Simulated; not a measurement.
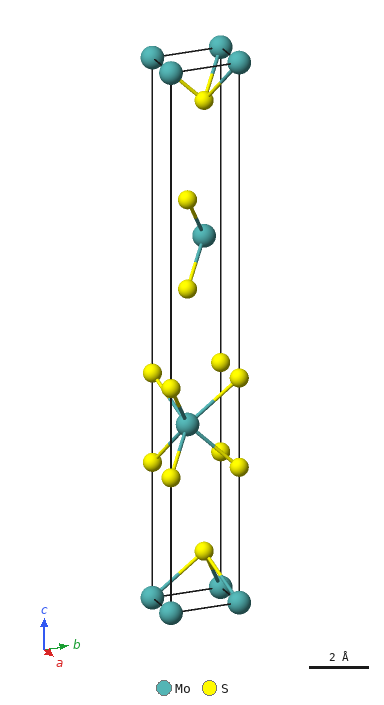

A ball-and-stick rendering, viewed slightly off an axis. Lines trace the edges of the conventional unit cell. Cell: a = 3.143 Å, b = 3.143 Å, c = 18.850 Å, α = 90.00°, β = 90.00°, γ = 120.00°.

What is this?

Composition: MoS2. The structure has R3m (No. 160) symmetry and a rhombohedral (trigonal R) lattice. In the cell are 3 Mo, 6 S, which makes 3 formula units. Each Mo has six S in a trigonal prismatic arrangement at about 2.4 Å. The S atoms are each bonded to three Mo in a trigonal pyramidal arrangement at about 2.4 Å. Some metal-metal contacts may not be counted. The contacts within bonding distance build MoS2 layers parallel to (001).

The model was built from a structure based on an entry of the Crystallography Open Database. Earlier steps of the study, as a rule a relaxation of our own, may have changed the cell and positions, so they can lie some per cent off the listed ones. The program was used for an electronic-structure calculation on it.

Timing: a run of the PBEsol single point behind this (3 atoms in its input) needed 80 s of wall time on one thread of Intel Xeon at 2.5 GHz (Skylake/Cascade Lake), with a peak memory of 0.47 GiB. The host was shared, so the time is rough. The program was a development build.
